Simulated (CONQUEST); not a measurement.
## Run report: PbF2, polarisation calculation

The run: polarisation calculation of PbF2 (Fm-3m, 6 atoms in the cell). Method and program: Kohn-Sham DFT of a periodic cell, SOGGA, PseudoDojo NC PBEsol, no spin polarisation (CONQUEST 1.3).

The structure derives from an entry of the Crystallography Open Database. The geometry was changed: volume scaled by 1.15.

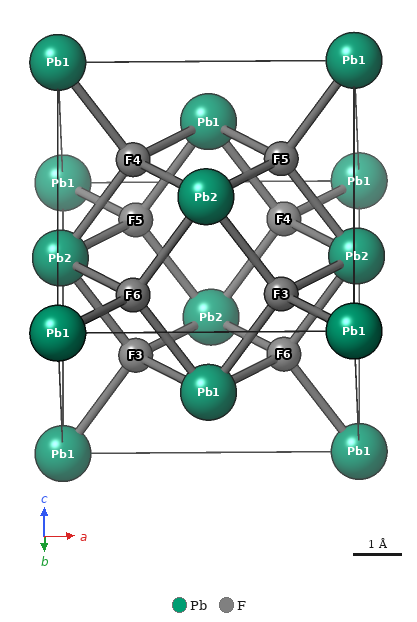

Figure 1. The input geometry (ball-and-stick view of the cell 2 times as large as that of the calculation, set on its symmetry axes, seen at an oblique angle; atoms are numbered from 1 in the order of the input). Near neighbours in the crystal (not all of them lie inside the picture): Pb has 8 F at 2.69 Å; F has 4 Pb at 2.69 Å.

**Input**
```
IO.Title PbF2
IO.Coordinates coords.dat
IO.FractionalAtomicCoords T
IO.Iprint 2
IO.Iprint_init 1
General.NumberOfSpecies 2
General.PseudopotentialType hamann
General.FunctionalType -150130
General.DifferentFunctional T
AtomMove.TypeOfRun static
AtomMove.FullStress T
Grid.GridCutoff 100
DM.SolutionMethod diagon
Diag.MPMesh T
Diag.GammaCentred F
Diag.MPMeshX 1
Diag.MPMeshY 1
Diag.MPMeshZ 1
Diag.kT 0.00099223
minE.SCTolerance 1e-6
SC.MaxIters 100
IO.AtomChargeOutput T
General.CalcPol T
General.PolDir 0
%block ChemicalSpeciesLabel
1 207.200 Pb
2 19.000 F
%endblock
```

Command:
```bash
Conquest
```

**Output**
```
Simulation cell dimensions:     8.2980 a0 x     8.2980 a0 x    11.7352 a0

      Atomic coordinates (a0)
         Atom         X         Y         Z  Species
            1    0.0000    0.0000    0.0000        1
            2    4.1490    4.1490    5.8676        1
            3    0.0000    4.1490    2.9338        2
            4    4.1490    0.0000    8.8014        2
            5    0.0000    4.1490    8.8014        2
            6    4.1490    0.0000    2.9338        2

         Monkhorst-Pack mesh:   1 x   1 x   1
         Monkhorst-Pack mesh shift:     0.000000   0.000000   0.000000
        This calculation includes non-local pseudopotentials,
         with a maximum core radius of      7.54117217

    Job title: PbF2
    Job to be run: static calculation

    Ground state search:
      Support functions represented with PAO basis
      1:1 PAO to SF mapping
      Non-spin-polarised electrons
      Solving for the K matrix using diagonalisation
      Using Fermi-Dirac smearing

    Integration grid size:     40 x   40 x   60

    Integration grid spacing:  0.207 a0 x 0.207 a0 x 0.196 a0

    Number of species:  2
    --------------------------------------------------------
    |   #  mass (au)  Charge (e)  SF Rad (a0)  NSF  Label  |
    --------------------------------------------------------
    |   1    207.200      14.000        7.883   14  Pb     |
    |   2     19.000       7.000        4.771    9  F      |
    --------------------------------------------------------
          SCF tolerance:                 0.00000100
          SCF iterations:               100

    LibXC version:  6. 2. 2
    Using the GGA functional Second-order generalized gradient approximation
    Using the GGA functional Perdew, Burke & Ernzerhof

           radial cut-off to be used is taken to be max PAO cut-off radius for this species:    7.541172

           greatest ang. mom. for making density from PAOs:  2

           radial cut-off to be used is taken to be max PAO cut-off radius for this species:    4.420713

           greatest ang. mom. for making density from PAOs:  2
    Minimum blocs/proc is     1500. Maximum blocs/proc is     1500
    set_atom_dens: In set_atomic_density, electrons :      56.000000000000
 matrix_size & matrix_size_padH =           64          64

    Screened ion int: energy:    -190.131478537250 Ha

    new_SC_potl: Starting.  Tolerance:  0.10000E-05

    PulayMixSC: Starting Pulay mixing, A_up =  0.500 A_dn =  0.500
    PulayMixSC: Spin non-polarised calculation.
          Harris-Foulkes Energy            :      -238.646513898125789 Ha
          (TS=0 as O(N) or entropic contribution is negligible)
          DFT Total Energy                 :      -238.216591156368452 Ha
          Total number of electrons        :        55.999999999999112
    PulayMixSC: Pulay iteration     1 residual:              0.51686E-02
          Harris-Foulkes Energy            :      -238.447550588377510 Ha
          (TS=0 as O(N) or entropic contribution is negligible)
          DFT Total Energy                 :      -238.433326977765375 Ha
          Total number of electrons        :        56.000019394934277
    PulayMixSC: Pulay iteration     2 residual:              0.17082E-02
          Harris-Foulkes Energy            :      -238.441859625893414 Ha
          (TS=0 as O(N) or entropic contribution is negligible)
          DFT Total Energy                 :      -238.440929450886188 Ha
          Total number of electrons        :        56.000034084146201
    PulayMixSC: Pulay iteration     3 residual:              0.55083E-03
          Harris-Foulkes Energy            :      -238.441262855090372 Ha
          (TS=0 as O(N) or entropic contribution is negligible)
          DFT Total Energy                 :      -238.440598237437371 Ha
          Total number of electrons        :        56.000054319488825
    PulayMixSC: Pulay iteration     4 residual:              0.21790E-03
          Harris-Foulkes Energy            :      -238.441037496716376 Ha
          (TS=0 as O(N) or entropic contribution is negligible)
          DFT Total Energy                 :      -238.440975336384668 Ha
          Total number of electrons        :        56.000053577816900
    PulayMixSC: Pulay iteration     5 residual:              0.67938E-04
          Harris-Foulkes Energy            :      -238.441015017490201 Ha
          (TS=0 as O(N) or entropic contribution is negligible)
          DFT Total Energy                 :      -238.441013209124776 Ha
          Total number of electrons        :        56.000053876706460
    PulayMixSC: Pulay iteration     6 residual:              0.11891E-04
          Harris-Foulkes Energy            :      -238.441014355847386 Ha
          (TS=0 as O(N) or entropic contribution is negligible)
          DFT Total Energy                 :      -238.441014323852329 Ha
          Total number of electrons        :        56.000053871393114
    PulayMixSC: Pulay iteration     7 residual:              0.14809E-05
          Harris-Foulkes Energy            :      -238.441014343846234 Ha
          (TS=0 as O(N) or entropic contribution is negligible)
          DFT Total Energy                 :      -238.441014343842255 Ha
          Total number of electrons        :        56.000053863723522
    PulayMixSC: Pulay iteration     8 residual:              0.35880E-07
    PulayMixSC: Reached SCF tolerance of  0.35880E-07 after      8 iterations
      | Number of electrons      =        56.000054
      |* band energy as 2Tr[K.H] =       -32.553058947344226 Ha
      |  screened ion-ion energy =      -190.131478537250189 Ha
      |  Ha correction           =        -1.818529012436741 Ha
      |  XC correction           =       -13.937947795430581 Ha
      |* Harris-Foulkes energy   =      -238.441014343846234 Ha
      |* DFT total energy        =      -238.441014343842255 Ha
      |  estimated accuracy      =        -0.000000000003979 Ha

      ========================================================

                    Bulk Polarization
                    ==================

    Direction:  1
    Total polarisation:        0.675448478167E-17 e / Bohr^2
    Quantum of polarisation:   0.102691686973E-01 e / Bohr^2
    Total polarisation:        0.386456268119E-15 C / m^2
    Direction:  2
    Total polarisation:        0.185129684358E-17 e / Bohr^2
    Quantum of polarisation:   0.102691686973E-01 e / Bohr^2
    Total polarisation:        0.105921516219E-15 C / m^2
    Direction:  3
    Total polarisation:        0.505010310406E-16 e / Bohr^2
    Quantum of polarisation:   0.145227976437E-01 e / Bohr^2
    Total polarisation:        0.288940468784E-14 C / m^2

    force: Forces on atoms (Ha/a0)
    force:  Atom   X              Y              Z
    force:     1  -0.0000000000  -0.0000000000  -0.0000000000
    force:     2   0.0000000000  -0.0000000000   0.0000000000
    force:     3   0.0000000000   0.0000000000   0.0000000000
    force:     4  -0.0000000000   0.0000000000  -0.0000000000
    force:     5   0.0000000000  -0.0000000000   0.0000000000
    force:     6   0.0000000000   0.0000000000  -0.0000000000

    force: Maximum force :        0.00000000(Ha/a0) on atom         2 in z direction
    force: Force Residual:        0.00000000 Ha/a0
    force: Total stress:          2.66097795     0.00000000     0.00000000 GPa
                             0.00000000     2.66097795     0.00000000
                             0.00000000     0.00000000    16.68548203
    force: Average pressure:     -7.33581264 GPa

    force: Finished force
    get_E_and_F: Change in energy during last step of electronic optimisation:  0.12001E-07

    BIBLIOGRAPHY: Please consider citing the following references in the conquest.bib file

    CONQUEST:         Bowler2002pt, Miyazaki2004, Nakata2020
    Basis:            Bowler2019
    DM:               Bowler:2006xr
    Pseudopotentials: Hamann2013, Bowler2019
    XC references from LibXC:
      J. P. Perdew, K. Burke, and M. Ernzerhof.,  Phys. Rev. Lett. 77, 3865 (1996)

    Warnings written to file Conquest_warnings; please check
```

**File coords.dat**
```
    8.2980272554     0.0000000000     0.0000000000
    0.0000000000     8.2980272554     0.0000000000
    0.0000000000     0.0000000000    11.7351826837
6
  0.0000000000   0.0000000000   0.0000000000 1 T T T
  0.5000000000   0.5000000000   0.5000000000 1 T T T
  0.0000000000   0.5000000000   0.2500000000 2 T T T
  0.5000000000   0.0000000000   0.7500000000 2 T T T
  0.0000000000   0.5000000000   0.7500000000 2 T T T
  0.5000000000   0.0000000000   0.2500000000 2 T T T
```

**Key numbers**

```csv
quantity,value
outcome,converged
space group (tolerance 0.01 Å),Fm-3m (225)
electrons treated,56
free energy,−6488.3105 eV
Fermi energy of the self-consistent step,−3.199 eV
gap on the k-point mesh,3.89 eV
pressure,−7.34 GPa
largest force (length of the vector),under 0.001 eV/Å
hardware,"1 thread of AMD EPYC (Zen 5), 16 GiB of memory available, shared host"
wall time,10 s
peak memory,0.4 GiB
```

**Remarks**

Settings noted for this run: Diag.GammaCentred set to F. The settings depart from the standard set-up of this series, which can bear on the numbers. Further notes kept with the run: read_and_write: Functional in input file differs to pseudopotential but proceeding: -150130 -116133. Points of doubt noted for this run: potential of other functional; small atomic basis. Spin–orbit coupling is left out, which matters for Pb.
